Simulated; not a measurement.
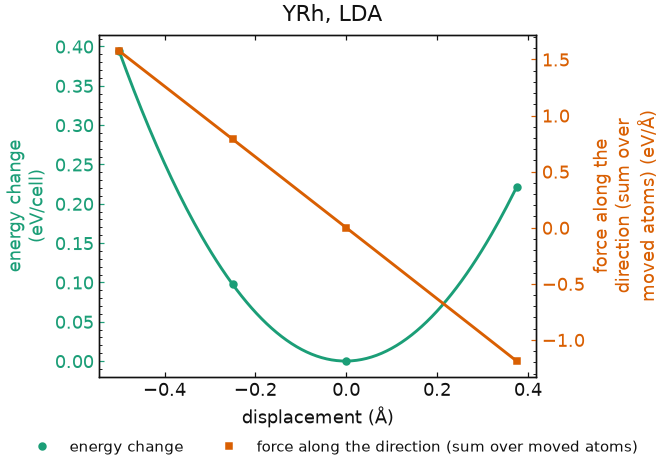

Method: all atoms of one element of a crystal moved along a line, all else fixed, by plane-wave density functional theory with PAW datasets, free energies less that of the undisturbed cell; scalar-relativistic. Level: LDA, no spin polarisation.

- wave cutoff: 420 eV
- k mesh: 14×14×14
- occupations: Gaussian
- smearing width: 0.15 eV
- k shift: (0, 0, 0) (mesh steps)
- start: as given
- moved element: Y
- direction: (0, 0, 1) (Cartesian unit vector)

The given structure:
```
CELL_PARAMETERS angstrom
3.40700 0.00000 0.00000
0.00000 3.40700 0.00000
0.00000 0.00000 3.40700
ATOMIC_POSITIONS crystal
Y 0.50000 0.50000 0.50000
Rh 0.00000 0.00000 0.00000
```

Energy change and force along the direction (sum over moved atoms) against displacement for YRh, space group Pm-3m (No. 221).

The energy rises on both sides of the starting structure, which is therefore the lowest of these points. The energy change is 0.3943 eV/cell at displacement −0.500 Å and 0.2212 eV/cell at 0.375 Å; the lowest computed point is at displacement 0.000 Å (0.0000 eV/cell). The force along the direction (sum over moved atoms) falls from 1.58 eV/Å at displacement −0.500 Å to −1.19 eV/Å at 0.375 Å, and changes sign near 0.00 Å.

Limits of the calculation: reference crystal is not relaxed.

Run times: 4 of the runs behind this (LDA single point; inputs of 2 atoms) took 5.4 to 24 s of wall time each, on one thread (processor not recorded). Launch command: `dft run input.yaml --threads 1 --pin off --max-ram 1228MiB --backend cpu --events-out ev --progress --plain --runs-dir out`. The program was a development build.
